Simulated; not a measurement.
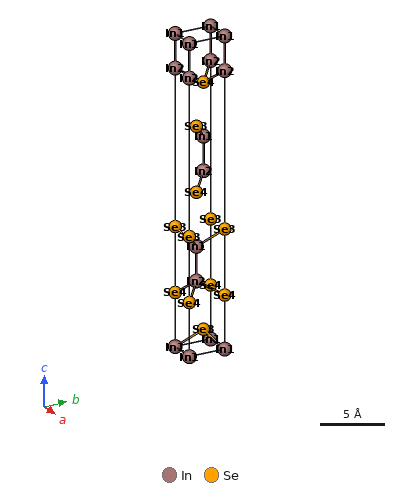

**Figure 1.** The input geometry of the first run (ball-and-stick view of the cell 3 times as large as that of the calculation, set on its symmetry axes, seen slightly off an axis; atoms are numbered from 1 in the order of the input). Near neighbours in the crystal (not all of them lie inside the picture): In has 1 In at 2.79 Å and 3 Se at 2.64 Å; Se has 3 In at 2.64 Å.

## What a change does: band-structure calculation on InSe

System: InSe (R3m, 4 atoms in the cell).
Method of the first run: DFT, LDA, plane waves, PAW, no spin polarisation.

The structure derives from an entry of the Crystallography Open Database. The geometry comes from this level: r2scan-rvv10. Text and figures count atoms from 1; the logs count them from 0 in places.

### The input, the first run
```yaml
crystal:
  lattice:
    - [2.0105578941, 1.1607961414, 8.410665907]
    - [-2.0105578941, 1.1607961414, 8.410665907]
    - [0.0, -2.3215922828, 8.410665907]
  atoms:
    - { symbol: In, position: [0.0004771572, 0.0004771572, 0.0004771572] }
    - { symbol: In, position: [0.1108703964, 0.1108703964, 0.1108703964] }
    - { symbol: Se, position: [0.6169580837, 0.6169580837, 0.6169580837] }
    - { symbol: Se, position: [0.8276943626, 0.8276943626, 0.8276943626] }
kpoints:
  mp_grid: { grid: [8, 8, 8] }
  band_path:
    path:
      - [0.0, 0.0, 0.0]
      - [-0.5, -0.5, -0.5]
      - [-0.5, -0.1793653849, -0.8206346151]
      - [-0.1793653849, 0.1793653849, -0.5]
      - [0.0, 0.0, -0.5]
      - [0.0, 0.3396826925, -0.3396826925]
      - [-0.3396826925, 0.0, -0.6603173075]
      - [-0.5, 0.0, -0.5]
    npoints: 1
hamiltonian:
  xc: lda
scf:
  occupations: { method: fixed }
  n_extra_bands: 5
output:
  forces: true
  stress: true
  eigenvalues: true
```

Command:
```bash
dft run input.yaml --threads 2 --pin off --max-ram 2211MiB --backend cpu --events-out ev --progress --plain --runs-dir out
```

Hardware: 2 threads of an Arm (aarch64) CPU, shared host.

### Output, shortened to warnings, some set-up lines, iterations and results (the first run)
```
Basis set: ecut = 420 eV, 2309 PW (Γ), FFT grids on a1−a3, a2−a3, a3
Symmetry: 6 space group operations
k-points: 65 of 512 (time reversal used)
Initial density: superposition of atomic densities (neutral atoms: chi_scale 0, normalization atom), corrected by the library's trained network
[...]
SCF iter   1: F=—  HF=-21682.736074 eV  |F-HF|=—  |Δ(HF+E_count)|=         —  Δρ=6.79e-3  dr2=5.84e-2  ethr=1.77e-3  ⟨swp⟩=5.0  Hψ=8123  notcnv=0  defer=195
SCF iter   2: F=—  HF=-21682.721727 eV  |F-HF|=—  |Δ(HF+E_count)|=   1.43e-2  Δρ=2.84e-3  dr2=5.39e-3  ethr=1.01e-4  ⟨swp⟩=3.0  Hψ=4095  notcnv=0  defer=195
SCF iter   3: F=—  HF=-21682.720580 eV  |F-HF|=—  |Δ(HF+E_count)|=   1.15e-3  Δρ=9.40e-4  dr2=8.50e-4  ethr=9.30e-6  ⟨swp⟩=2.0  Hψ=3510  notcnv=0  defer=195
SCF iter   4: F=—  HF=-21682.720472 eV  |F-HF|=—  |Δ(HF+E_count)|=   1.08e-4  Δρ=2.53e-4  dr2=7.34e-5  ethr=1.47e-6  ⟨swp⟩=2.0  Hψ=2604  notcnv=0  defer=195
SCF iter   5: F=—  HF=-21682.720474 eV  |F-HF|=—  |Δ(HF+E_count)|=   2.69e-6  Δρ=5.09e-5  dr2=3.39e-6  ethr=1.26e-7  ⟨swp⟩=2.0  Hψ=2550  notcnv=0  defer=66
SCF iter   6: F=—  HF=-21682.720476 eV  |F-HF|=—  |Δ(HF+E_count)|=   1.37e-6  Δρ=1.02e-5  dr2=1.76e-7  ethr=5.85e-9  ⟨swp⟩=2.0  Hψ=2626  notcnv=0  defer=66
SCF iter   7: F=-21682.720476 eV  HF=-21682.720476 eV  |F-HF|=5.93e-9  |Δ(HF+E_count)|=   5.19e-8  Δρ=2.89e-6  dr2=1.28e-8  ethr=1.72e-10  ⟨swp⟩=10.3  Hψ=10246  notcnv=0
SCF 1 converged in 7 iterations: F = -21682.720476 eV  dr2 = 1.28e-8
NSCF: frozen V_eff on 8 k-points
SCF converged after 7 iterations
Free energy (F): -21682.720476 eV
Harris-Foulkes:  -21682.720476 eV  (|F-HF|=5.93e-9)
Internal energy: -21682.720476 eV  (E = F + TS)
E sigma→0 (E₀):  -21682.720476 eV
Fermi energy:    6.888753 eV
--- Per-component energies (eV) ---
  E_band       = -939.586136
  E_kinetic    = 724.807584
  E_local      = -7956.062260  (includes V_loc(G=0)·N_el)
  E_nonlocal   = -437.772806
  E_hartree    = 3653.931324
  E_xc         = -633.308497
  E_vxc        = -397.981985  (∫ρ·V_xc dr)
  E_paw        = -11685.212377  (= ΣΔE_a)
  E_vpaw       = -180.442965  (= ΣTr[D̂ρ^β])
  E_aug_tail   = -0.001179  (compensation charges beyond the density's cutoff)
  E_ewald      = -5354.106063
  E_core_change = 5.003797  (= ΣΔE_core)
  E_smearing   = -0.000000  (= −TS)
  E_closure    = -0.000000  (closes the sum)
  Σ components = -21682.720476   (vs F -21682.720476, Δ=0.00e0)
--- Forces (eV/Å), atoms counted from 1 ---
  atom   1  In     0.00000000     0.00000000     0.01449300
  atom   2  In     0.00000000     0.00000000    -0.01697666
  atom   3  Se     0.00000000    -0.00000000     0.12001541
  atom   4  Se     0.00000000    -0.00000000    -0.11752504
  max |Σ_I F_I| component: 6.71e-6 eV/Å
--- Stress (GPa, compression-positive) ---
       -1.698837       0.000000       0.000000
        0.000000      -1.698837       0.000000
        0.000000       0.000000      -1.882846
  P = ⅓ Tr σ = -1.7602 GPa (-17.602 kbar)
```

The second run used a changed input.

### The two runs side by side

```tsv
quantity	the first run	the second run
outcome	converged	converged
free energy per atom (eV)	−5420.6801	−5545.6507
gap on the mesh (eV)	0.17	0.82
pressure (GPa)	−1.76	0.78
largest force (eV/Å)	0.120	0.030
SCF iterations	7	7
irreducible k-points	65	65
plane waves at Γ	2309	3001
wall time (shared host)	24 s	67 s
```

What was changed in the input?

The change (lines with − go, lines with + come):
```diff
-  xc: lda
+  xc: r2scan
```

The total energies belong to different methods, so their difference says nothing on which is more stable or more accurate. The gap on the mesh goes from 0.17 to 0.82 eV. The pressure goes from −1.76 to 0.78 GPa. The largest force goes from 0.120 to 0.030 eV/Å. The functional changes from LDA to r2SCAN. The number of SCF iterations is the same. The default cutoff goes from 420 to 500 eV with the change. The plane waves at Γ go from 2309 to 3001.

### Output, shortened to warnings, some set-up lines, iterations and results (the second run)
```
Basis set: ecut = 500 eV, 3001 PW (Γ), FFT grids on a1−a3, a2−a3, a3, exchange–correlation on 120×120×256 points (64 copies of the dense FFT grid, shifted against one another)
Symmetry: 6 space group operations
k-points: 65 of 512 (time reversal used)
Initial density: superposition of atomic densities (neutral atoms: chi_scale 0, normalization atom), corrected by the library's trained network
[...]
SCF iter   1: F=—  HF=-22182.590010 eV  |F-HF|=—  |Δ(HF+E_count)|=         —  Δρ=5.94e-3  dr2=3.21e-2  dr2_τ=1.55e-2  ethr=1.77e-3  ⟨swp⟩=5.0  Hψ=7983  notcnv=0  defer=195
SCF iter   2: F=—  HF=-22182.602304 eV  |F-HF|=—  |Δ(HF+E_count)|=   1.23e-2  Δρ=2.47e-3  dr2=5.30e-3  dr2_τ=2.28e-4  ethr=5.54e-5  ⟨swp⟩=2.7  Hψ=4143  notcnv=0  defer=195
SCF iter   3: F=—  HF=-22182.602522 eV  |F-HF|=—  |Δ(HF+E_count)|=   2.18e-4  Δρ=6.84e-4  dr2=4.86e-4  dr2_τ=1.36e-5  ethr=9.14e-6  ⟨swp⟩=2.8  Hψ=3477  notcnv=0  defer=195
SCF iter   4: F=—  HF=-22182.602608 eV  |F-HF|=—  |Δ(HF+E_count)|=   8.56e-5  Δρ=1.69e-4  dr2=3.83e-5  dr2_τ=1.43e-6  ethr=8.39e-7  ⟨swp⟩=3.0  Hψ=4160  notcnv=0  defer=195
SCF iter   5: F=—  HF=-22182.602613 eV  |F-HF|=—  |Δ(HF+E_count)|=   5.24e-6  Δρ=5.42e-5  dr2=5.20e-6  dr2_τ=1.24e-7  ethr=6.61e-8  ⟨swp⟩=2.0  Hψ=4031  notcnv=0  defer=76
SCF iter   6: F=—  HF=-22182.602615 eV  |F-HF|=—  |Δ(HF+E_count)|=   1.69e-6  Δρ=1.66e-5  dr2=6.80e-7  dr2_τ=1.41e-8  ethr=8.97e-9  ⟨swp⟩=2.0  Hψ=3218  notcnv=0  defer=84
SCF iter   7: F=-22182.602615 eV  HF=-22182.602615 eV  |F-HF|=2.05e-8  |Δ(HF+E_count)|=   2.62e-7  Δρ=5.04e-6  dr2=3.98e-8  dr2_τ=2.90e-9  ethr=1.72e-10  ⟨swp⟩=10.7  Hψ=11003 …
SCF 1 converged in 7 iterations: F = -22182.602615 eV  dr2 = 3.98e-8
NSCF: frozen V_eff on 8 k-points
SCF converged after 7 iterations
Free energy (F): -22182.602615 eV
Harris-Foulkes:  -22182.602615 eV  (|F-HF|=2.05e-8)
Internal energy: -22182.602615 eV  (E = F + TS)
E sigma→0 (E₀):  -22182.602615 eV
Fermi energy:    6.975756 eV
--- Per-component energies (eV) ---
  E_band       = -959.841399
  E_kinetic    = 722.973441
  E_local      = -7938.772862  (includes V_loc(G=0)·N_el)
  E_nonlocal   = -454.857622
  E_hartree    = 3661.376769
  E_xc         = -597.937335
  E_vxc        = -424.092621  (∫ρ·V_xc dr)
  E_paw        = -12219.680093  (= ΣΔE_a)
  E_vpaw       = -213.006668  (= ΣTr[D̂ρ^β])
  E_aug_tail   = -0.000400  (compensation charges beyond the density's cutoff)
  E_vtau       = 25.166148  (kinetic-family band-sum trace: ∫τ·v_τ [+ j·A + Jᵃ·Aᵃ] dr)
  E_ewald      = -5354.106063
  E_core_change = -1.598449  (= ΣΔE_core)
  E_smearing   = -0.000000  (= −TS)
  E_closure    = 0.000000  (closes the sum)
  Σ components = -22182.602615   (vs F -22182.602615, Δ=0.00e0)
--- Forces (eV/Å), atoms counted from 1 ---
  atom   1  In    -0.00000000     0.00000000    -0.01183810
  atom   2  In     0.00000000     0.00000000     0.01117516
  atom   3  Se     0.00000000    -0.00000000     0.02982730
  atom   4  Se     0.00000000    -0.00000000    -0.02917728
  max |Σ_I F_I| component: 1.29e-5 eV/Å
--- Stress (GPa, compression-positive) ---
        0.779797       0.000000       0.000000
        0.000000       0.779797      -0.000000
        0.000000      -0.000000       0.791167
  P = ⅓ Tr σ = 0.7836 GPa (7.836 kbar)
```
